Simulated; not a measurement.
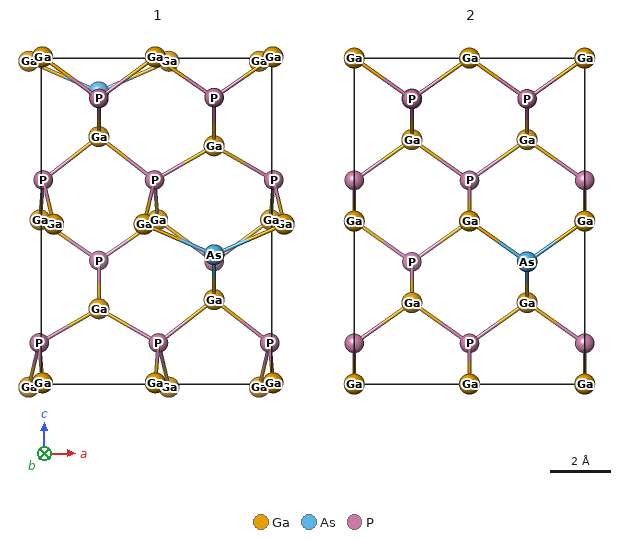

Two geometries of a defect cell of composition Ga8AsP6, drawn at one scale. One is the start of a relaxation, the other its converged end. The picture is a ball-and-stick view of the conventional cell (2 times the calculation's cell) (origin shifted), seen along the b axis. Lengths and directions refer to the drawn axes.

Level of theory: DFT PBE, scalar-relativistic, plane waves, PAW. Settings: plane-wave cutoff 420 eV; k-point mesh 2 × 2 × 2; occupations gaussian; smearing width 0.02 eV; no spin polarisation; atoms relaxed in a fixed cell; force threshold 0.02 eV/Å; at most 60 steps.

Question: Which of the two is the end point?

Answer: Structure 1 is the relaxed one. Case: As after trading places with the vacancy, charge +0, atoms relaxed. The largest moves, 0.43 Å, are those of Ga atoms. Largest moves by element: Ga 0.43 Å, As 0.24 Å, P 0.07 Å. The cell doesn't change. Some distances before and after: As–Ga 2.384 → 2.581 Å, Ga–P 2.384 → 2.471 Å, Ga–P 2.384 → 2.333 Å, As–Ga 2.384 → 2.420 Å. Bond angles that change, for instance: Ga–As–Ga 109.5° → 133.0°, Ga–P–Ga 109.5° → 92.5°, As–Ga–P 109.5° → 96.3°. After 9 geometry steps the energy has fallen by 0.315 eV per cell of the calculation. Largest force component: 0.57 eV/Å at the start, 0.012 eV/Å at the end.

Limits of the set-up: the k-point mesh may be coarse for a cell with partly filled bands; the periodic images lie only 7.8 Å apart, so the values are limited by the cell's size.

A run of the PBE relaxation behind this (15 atoms in its input) took 36 s on 4 threads of Arm Neoverse V1, with a peak memory of 1.1 GiB. Command: `dft run input.yaml --threads 4 --pin off --max-ram 8192MiB --backend cpu --events-out ev --progress --plain --runs-dir out`. The host was shared, and the program was a development build.
